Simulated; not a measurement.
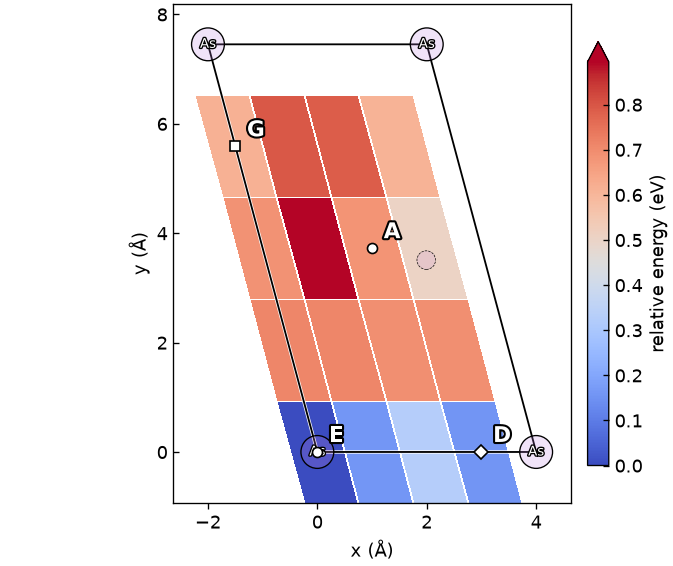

Cu on a GaAs(101) slab cut from the P6_3mc phase, its upper half relaxed before the scan (8 atoms of substrate and one adsorbate in a 1 × 1 cell). 
- Cu is moved over the surface cell at a fixed height above a rigid substrate; the origin of the map has the adsorbate above As8; the height is held at 2.50 Å.
- Places are given modulo a cell vector. The map is drawn in real space over the plane of the surface.
- Grid: 4 × 4 points.
- All energies are given in eV relative to the lowest grid point.
- Energies and slopes of some neighbouring points disagree (a jump in structure or state, or too coarse a mesh). The magnetic moment jumps between some neighbouring points. With one adsorbate in each 1 × 1 cell, its nearest image is 4.0 Å away, so neighbouring adsorbates interact. At a fixed height the lowest place need not be the adsorption site.
- All numbers below come from DFT PBE+D3(BJ), scalar-relativistic, plane waves, PAW. Settings: cutoff 420 eV, k-mesh 7×4×1, gaussian smearing 0.05 eV, spin-polarised.

In the figure: one coloured cell a grid point, labelled circles for the atoms of the top layer and small ones for the second layer, the outline of one cell of the plane, one colour for all values above the top of the scale, lettered points.

**Is G the lowest point of the computed grid?**

No. G lies 0.61 eV above the lowest grid point, which is at the top site over a surface As atom, (0/4, 0/4) of the cell vectors.

**Rank the lettered points by energy, lowest first.**

E (0.00 eV), D (0.16 eV), G (0.61 eV), A (0.68 eV).

PAW datasets: the set soft_1.

The run behind this (9 atoms in its input) needed 38 min on 4 threads of Arm Neoverse V1. The command was `dft run input.yaml --threads 4 --pin off --max-ram 12288MiB --backend cpu --events-out ev --progress --plain --runs-dir out`. The host was shared with other jobs. The program was a development build.
